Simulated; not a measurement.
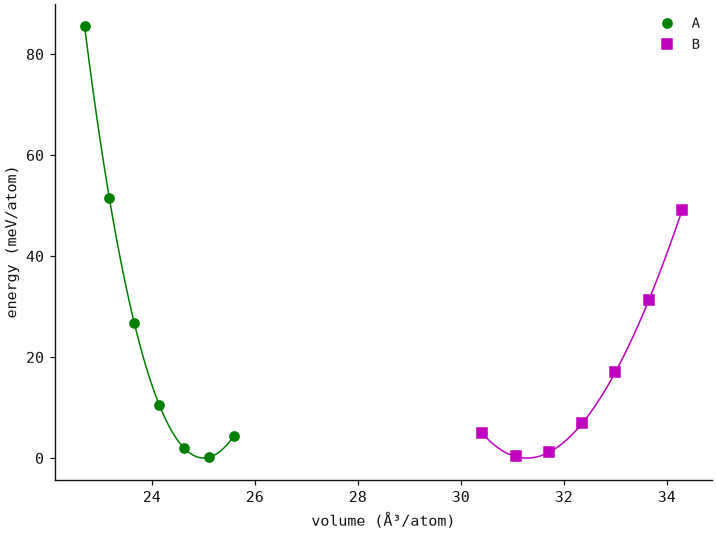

The figure compares two calculations of the energy against volume, each curve from its own zero. The first is for HfTe₂, space group P-3m1 (No. 164).

The cell holds 3 atoms.

How it was computed, with an electronic-structure code: all-electron LAPW DFT, no spin polarisation; energies at scaled volumes of the given cell, shape and fractions fixed, counted from the fit's minimum, third-order Birch-Murnaghan fit. Level: PBEsol.

k mesh 8×8×4; occupations Fermi–Dirac; smearing width 0.05 eV; potentials all electron LAPW, scalar relativistic; program settings basis error eV/atom 0.002.

In the second, Hf is replaced by Pt on all its sites, which gives Te₂Pt in the same structure.

> Which of A and B is the second calculation, and what did the change do?

A. The equilibrium volume falls from 31.28 to 25.01 Å³/atom (−20 %) and the bulk modulus rises from 63.1 to 105.9 GPa (+68 %).

For HfTe₂, limits of the calculation: the atomic fractions, and in a volume scan the shape, are frozen while scaling, which makes layered, chain and framework solids too stiff.

For Te₂Pt, limits of the calculation: spin-orbit coupling left out, heavy elements; the atomic fractions, and in a volume scan the shape, are frozen while scaling, which makes layered, chain and framework solids too stiff.

V0 and the bulk modulus come from third-order Birch–Murnaghan fits.

Of two timed runs behind this (PBEsol equation of state; inputs of 3 atoms), the shorter took 2.1 min of wall time and the longer 2.2 min, on 2 threads of Arm Neoverse V1. The hosts were shared, and the program was a development build.
